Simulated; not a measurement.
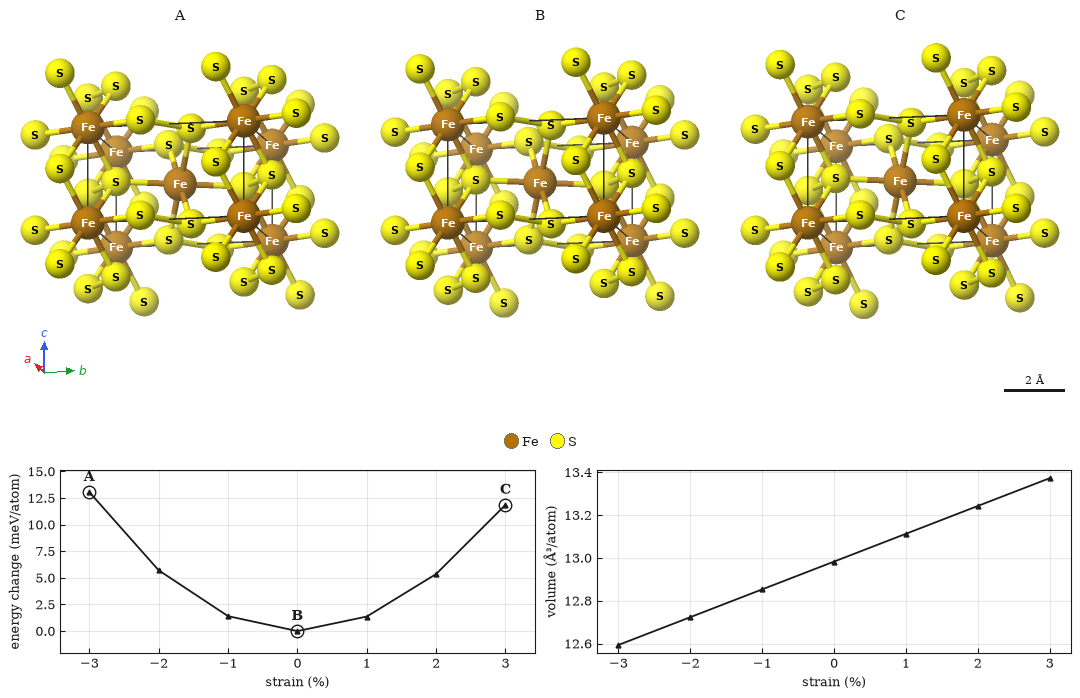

Members of a series of calculations on solid FeS2 (set up in Pnnm), marked on the first curve. The picture is a ball-and-stick view of the cell of the calculation, seen from a free direction.

Method: DFT PBEsol, scalar-relativistic, plane waves, PAW. Settings: plane-wave cutoff 420 eV; k-point mesh 6 × 6 × 8; occupations gaussian; smearing width 0.02 eV; no spin polarisation.

### Which kind of strain is it, and how does the structure respond?

Strain along c alone, the other axes held, atoms relaxed. A (strain −3.0 %): energy change 13.1 meV/atom, volume 12.59 Å³ per atom. B (strain 0.0 %): energy change 0.0 meV/atom, volume 12.98 Å³ per atom. C (strain 3.0 %): energy change 11.9 meV/atom, volume 13.37 Å³ per atom. The rest compares A with C. The drawn cell changes as follows: a unchanged at 4.367 Å, b unchanged at 5.333 Å, c 3.244 → 3.445 Å (+6.2 %); the volume changes by +6.2 %. Near-neighbour distances before and after: Fe–S 2.182 → 2.198 to 2.241 Å, S–S 2.230 → 2.269 Å.

Wall times with 6 atoms in the input, where recorded: PBEsol single point, 14 s; PBEsol relaxation (6 runs), 38 to 53 s each. They ran on one thread of Arm Neoverse V1. This isn't a like-for-like benchmark. The hosts were shared, and the program was a development build.
